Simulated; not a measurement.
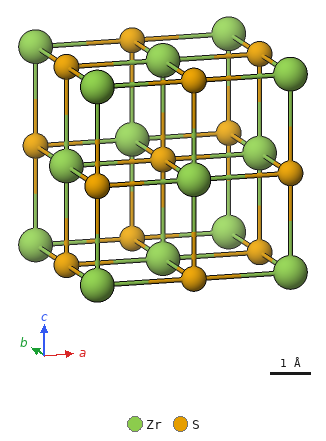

Phonons of solid ZrS, at the zone centre. Style: ball-and-stick. Shown: the conventional cell (4 times the calculation's cell), slightly off an axis. Lengths and directions refer to the drawn axes.

Computed with DFT LDA, scalar-relativistic, plane waves, PAW.

The input:
```yaml
crystal:
  lattice:
    - [0.0, 2.5682303315, 2.5682303315]
    - [2.5682303315, 0.0, 2.5682303315]
    - [2.5682303315, 2.5682303315, 0.0]
  atoms:
    - { symbol: Zr, position: [0.0, 0.0, 0.0] }
    - { symbol: S, position: [0.5, 0.5, 0.5] }
basis:
  ecutwfc: 420
kpoints:
  mp_grid: { grid: [14, 14, 14] }
hamiltonian:
  xc: lda
scf:
  occupations: { method: fermi_dirac, width: 0.15 }
output:
  eigenvalues: true
phonons:
  method: dfpt
  eigenvectors: true
```

Command:
```bash
dft run input.yaml --threads 1 --pin off --max-ram 3072MiB --backend cpu --events-out ev --progress --plain --runs-dir out
```

The frequencies depend somewhat on the k-mesh and the smearing.

### Give the spectrum at this point.

The calculation's cell holds 2 atoms, so there are 3 optical modes, in 1 level. The optical modes span T₁u. No level is unstable.

```
level  symmetry  frequency (cm⁻¹)         activity
    1       T₁u               271  infrared-active
```

The crystal is a metal, so free carriers screen the infrared response.

The displacement patterns (one member of each degenerate set):

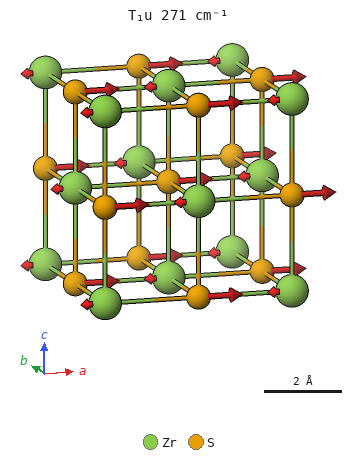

A run of the LDA phonon calculation behind this took 16 s on one thread of Intel Xeon 6975P-C (Granite Rapids), with a peak memory of 0.71 GiB. The host was shared with other jobs. The program was a development build.
